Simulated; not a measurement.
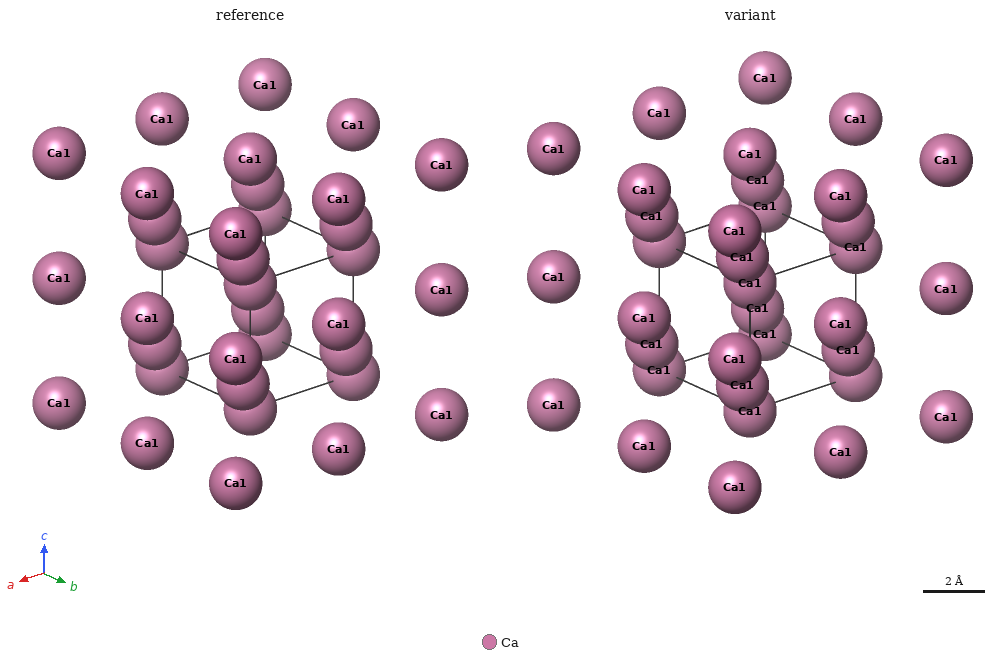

Left: a symmetric starting cell of Ca (made from another compound by putting Ca in place of Ba). Right: the same structure after one change, at the same scale. A spheres-only model of the conventional cell (2 times the calculation's cell), repeated 2 × 2 × 2 with one cell outlined, seen from a free direction. Lengths and directions refer to the drawn axes.

These are results of an electronic-structure code, DFT PBE, scalar-relativistic, plane waves, PAW, not measurements. Set-up: plane-wave cutoff 420 eV; k-point mesh 14 × 14 × 14; occupations gaussian; smearing width 0.1 eV; no spin polarisation.

### Which change leads from the left to the right?

All lengths are scaled by +2.7 % (volume +8.2 %), the atoms keeping their fractional coordinates. No relaxation follows. The starting cell wasn't computed here and needn't be at equilibrium, so pressure and forces aren't due to the change alone.

### How do the computed properties respond?

Near-neighbour distances before and after: Ca–Ca 3.859 → 3.961 Å. The space group stays Im-3m (No. 229). The pressure is −1.7 GPa (not all of it need come from the change, since the unchanged cell can be under pressure at this level too). All forces vanish by symmetry.

Time and hardware: the PBE single point behind this took 2.8 s of wall time on one thread (processor not recorded). The command was `dft run input.yaml --threads 1 --pin off --max-ram 1331MiB --backend cpu --events-out ev --progress --plain --runs-dir out`. The program was a development build.
